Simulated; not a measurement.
The input:

```
crystal:
  lattice:
    - [4.5201727882, 0.0, 0.0]
    - [-2.2600863941, 5.0537068122, 0.0]
    - [0.0, 0.0, 25.6127843057]
  atoms:
    - { symbol: P, position: [0.1, 0.7, 0.2928225183] }
    - { symbol: B, position: [0.7, 0.4, 0.312553707] }
    - { symbol: P, position: [0.8, 0.1, 0.3322848957] }
    - { symbol: B, position: [0.4, 0.8, 0.3520160845] }
    - { symbol: P, position: [0.5, 0.5, 0.3717472732] }
    - { symbol: B, position: [0.1, 0.2, 0.3914784619] }
    - { symbol: P, position: [0.2, 0.9, 0.4112096507] }
    - { symbol: B, position: [0.8, 0.6, 0.4309408394] }
    - { symbol: P, position: [0.9, 0.3, 0.4506720282] }
    - { symbol: B, position: [0.5, 0.0, 0.4704032169] }
    - { symbol: P, position: [0.6, 0.7, 0.4901344056] }
    - { symbol: B, position: [0.2, 0.4, 0.5098655944] }
    - { symbol: P, position: [0.3, 0.1, 0.5295967831] }
    - { symbol: B, position: [0.9, 0.8, 0.5493279718] }
    - { symbol: P, position: [0.0, 0.5, 0.5690591606] }
    - { symbol: B, position: [0.6, 0.2, 0.5887903493] }
    - { symbol: P, position: [0.7, 0.9, 0.6085215381] }
    - { symbol: B, position: [0.3, 0.6, 0.6282527268] }
    - { symbol: P, position: [0.4, 0.3, 0.6479839155] }
    - { symbol: B, position: [0.0, 0.0, 0.6677151043] }
    - { symbol: P, position: [0.1, 0.7, 0.687446293] }
    - { symbol: B, position: [0.7, 0.4, 0.7071774817] }
basis:
  ecutwfc: 420
kpoints:
  mp_grid: { grid: [7, 5, 1] }
hamiltonian:
  xc: pbesol
scf:
  occupations: { method: gaussian, width: 0.05 }
output:
  forces: true
  stress: true
  eigenvalues: true
  write_density: true
  write_potential: true
  elf: true
  volumetric_format: npy
efield:
  axis: 3
  dipole_correction: true
  ramp_width: 0.04
```

Command:
```bash
dft run input.yaml --threads 2 --pin off --max-ram 5120MiB --backend cpu --events-out ev --progress --plain --runs-dir out
```

What does the potential across the slab give for the work function?

The work function is 5.40 eV at the right face and 5.28 eV at the left. The vacuum levels differ by 0.12 eV, so the slab carries a dipole along its normal. The outermost atoms are 10.6 Å apart, which leaves 15.0 Å of vacuum in a cell 25.6 Å high.

The atoms aren't at rest in this cell (largest force 3.0 eV/Å), so the relaxed material can differ.

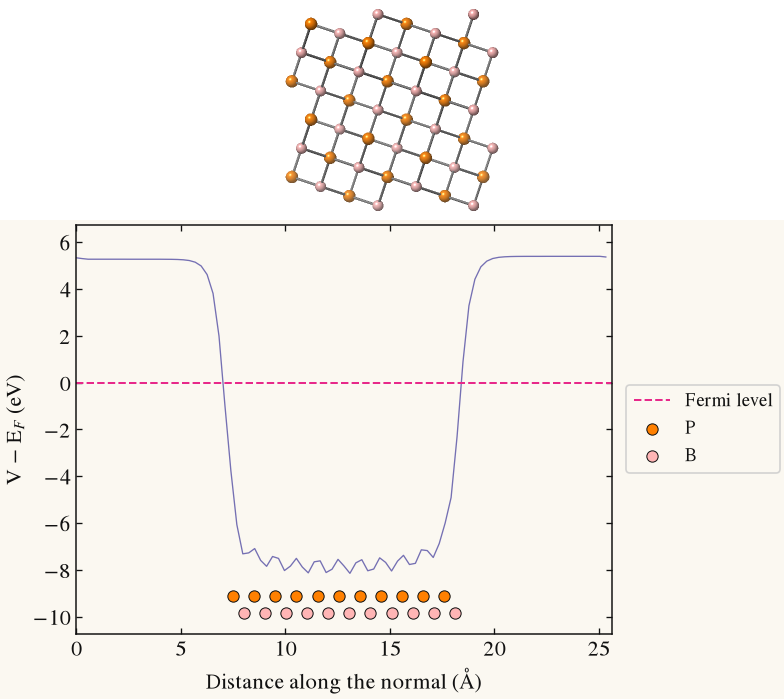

Plane-averaged electrostatic potential energy of an electron across the slab; circles at the bottom mark the heights of the atoms. The structure is drawn too.

Time and hardware: the PBEsol single point behind this (22 atoms in its input) took 22 s of wall time on 2 threads of AMD EPYC 9R45 (Zen 5), with a peak memory of 1.2 GiB. The host was shared, and the program was a development build.
